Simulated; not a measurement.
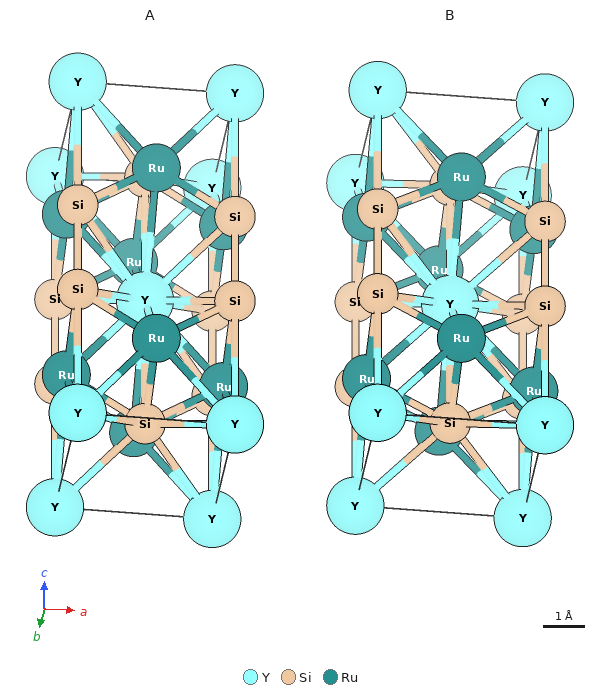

Two geometries of a crystal of YSi$_{2}$Ru$_{2}$ (set up in I4/mmm): one is the relaxed structure, the other was perturbed away from it. Style: ball-and-stick. Shown: the cell of the calculation, from a free direction.

All numbers below come from DFT PBEsol, scalar-relativistic, plane waves, PAW. Set-up: plane-wave cutoff 420 eV; k-point mesh 8 × 8 × 4; occupations gaussian; smearing width 0.1 eV; no spin polarisation.

Q: Which one is perturbed?

A: Structure A is the perturbed one. Uniaxial strain along a, −6.0 %, is applied. The b and c axes and the atoms are relaxed. It costs 34.0 meV per atom. The pressure goes from 0.0 to 3.3 GPa. The principal stresses (compression positive) are 9.8 GPa along a and none across it. It is metallic before and after. The drawn cell changes as follows: a 4.136 → 3.888 Å (−6.0 %), b 4.136 → 4.208 Å (+1.7 %), c 9.507 → 9.754 Å (+2.6 %); the volume changes by −1.9 %. The largest moves relative to the cell, 0.071 Å, are those of Ru atoms. By element the largest moves are Ru 0.071 Å, Si 0.037 Å. Y stays in place. Near-neighbour distances before and after: Si–Y 3.504 → 3.633 Å, Ru–Y 3.150 → 3.063 to 3.275 Å, Si–Y 3.180 → 3.123 Å, Ru–Si 2.355 → 2.320 to 2.385 Å. The space group (tolerance 0.01 Å) goes from I4/mmm (No. 139) to Immm (No. 71).

Wall time of the runs with 10 atoms in the input, where recorded: PBEsol single point, 46 s; PBEsol cell relaxation, 8.7 min. They ran on one thread of Arm Neoverse N1. Launch command: `dft run input.yaml --threads 1 --pin off --max-ram 2560MiB --backend cpu --events-out ev --progress --plain --runs-dir out`. This isn't a like-for-like benchmark. The hosts were shared, so the times are rough. The program was a development build.
